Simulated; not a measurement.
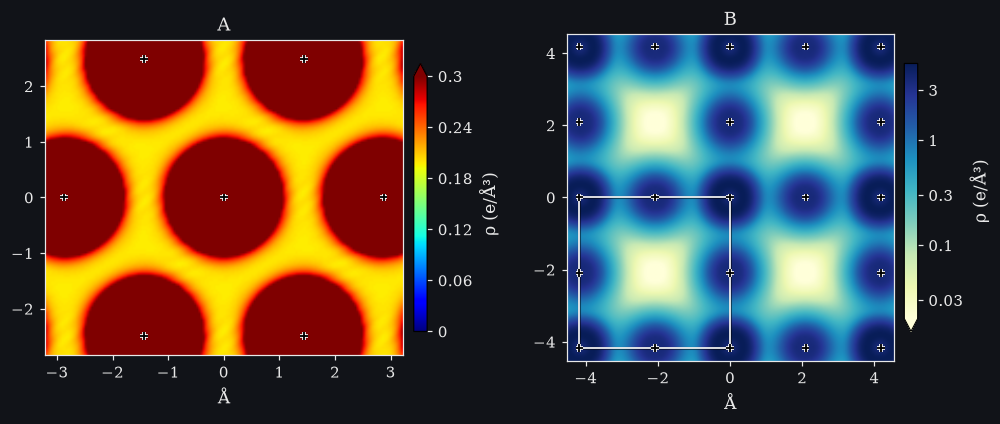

The valence charge density (pseudo) of 2 systems, each on a plane through atoms (crosses mark nuclei in the plane).

Method: DFT PBEsol, scalar-relativistic, plane waves, PAW.

System 1: Ti, the (100) plane of the calculation cell. Space group Fm-3m; computed without spin polarisation.

```yaml
crystal:
  lattice:
    - [-4.06000, 4.06000, 0.00000]
    - [0.00000, 4.06000, -4.06000]
    - [-4.06000, 0.00000, -4.06000]
  atoms:
    - { symbol: Ti, position: [0.00000, 0.50000, 0.50000] }
    - { symbol: Ti, position: [0.00000, 0.00000, 0.50000] }
    - { symbol: Ti, position: [0.00000, 0.50000, 0.00000] }
    - { symbol: Ti, position: [0.00000, 0.00000, 0.00000] }
    - { symbol: Ti, position: [0.50000, 0.50000, 0.50000] }
    - { symbol: Ti, position: [0.50000, 0.00000, 0.50000] }
    - { symbol: Ti, position: [0.50000, 0.50000, 0.00000] }
    - { symbol: Ti, position: [0.50000, 0.00000, 0.00000] }
```

System 2: W3N4, the (001) plane of the conventional cell. Space group Pm-3m.

```
W N
1.0
     4.17987    0.00000    0.00000
     0.00000    4.17987    0.00000
     0.00000    0.00000    4.17987
W N
3 4
Direct
  0.50000 0.50000 0.00000
  0.00000 0.50000 0.50000
  0.50000 0.00000 0.50000
  0.50000 0.50000 0.50000
  0.50000 0.00000 0.00000
  0.00000 0.50000 0.00000
  0.00000 0.00000 0.50000
```

Q: Which map belongs to which system?

A: Panel A is system 1, Ti: the plane holds Ti. Ti–Ti (2.87 Å): ρ at the midpoint is about 0.2 e/Å³. Panel B is system 2, W3N4: the plane holds W and N. W–N (2.09 Å): ρ at the midpoint is about 0.74 e/Å³.

Wall times: PBEsol single point (8 atoms), 6.3 s on 2 threads of Intel Xeon 6975P-C (Granite Rapids); PBEsol cell relaxation (7 atoms), 14 s on 2 threads of Arm Neoverse V1. Launch command of the longer: `dft run input.yaml --threads 2 --pin off --max-ram 7168MiB --backend cpu --events-out ev --progress --plain --runs-dir out`. Each time covers all that its run computed. The hosts were shared with other jobs. The program was a development build.
